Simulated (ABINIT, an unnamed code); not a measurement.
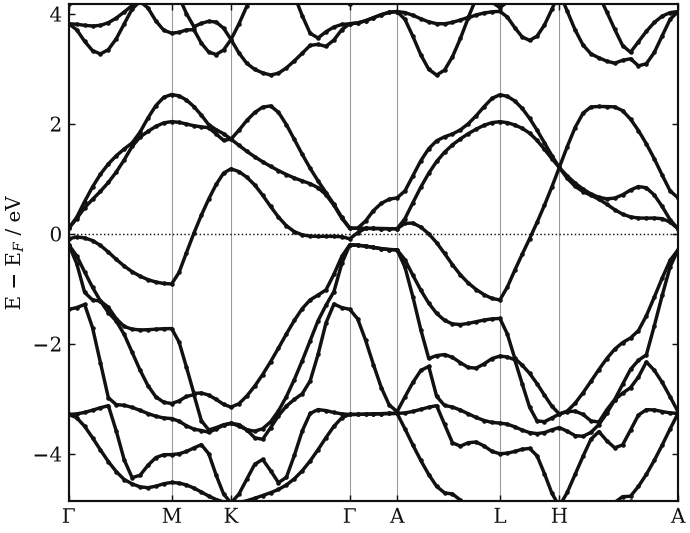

Band structure. Energies are counted from the Fermi level. The path runs straight from each named point to the next.

> Which of these calculations gave it?
A. WS₂, space group R3m (No. 160), 3 atoms in the primitive cell (a = 3.158 Å, c = 18.490 Å (hexagonal axes)); PBE
B. zincblende MnS, space group F-43m, 2 atoms in the primitive cell (cubic a = 4.947 Å); RPBE
C. CdI2-type TaSe₂, space group P-3m1, 3 atoms in the cell (a = 3.510 Å, c = 6.600 Å (hexagonal axes)); PBE

C. A metal: 1 band crosses the Fermi level along this path. At Γ the nearest levels lie 0.09 eV below and 0.10 eV above the Fermi level. A hexagonal (primitive) lattice: the path Γ–M–K–Γ–A–L–H–A runs through the special points of its Brillouin zone.

Method: PBE, PseudoDojo NC SR PBE v0.4.1 standard, no spin polarisation, no spin-orbit coupling, 7×7×3 k mesh, 1170 eV cutoff, Fermi-Dirac smearing of 0.05 eV (ABINIT 10.8.3 (patched build)).

An odd number of electrons without spin polarisation forces a metal. Spin-orbit coupling is left out, which matters for Ta and Se. The k mesh is thin for a metal, so its Fermi level is uncertain by some hundredths of an eV. The cell is a database's computed one.

One program was a development build of the unnamed code.
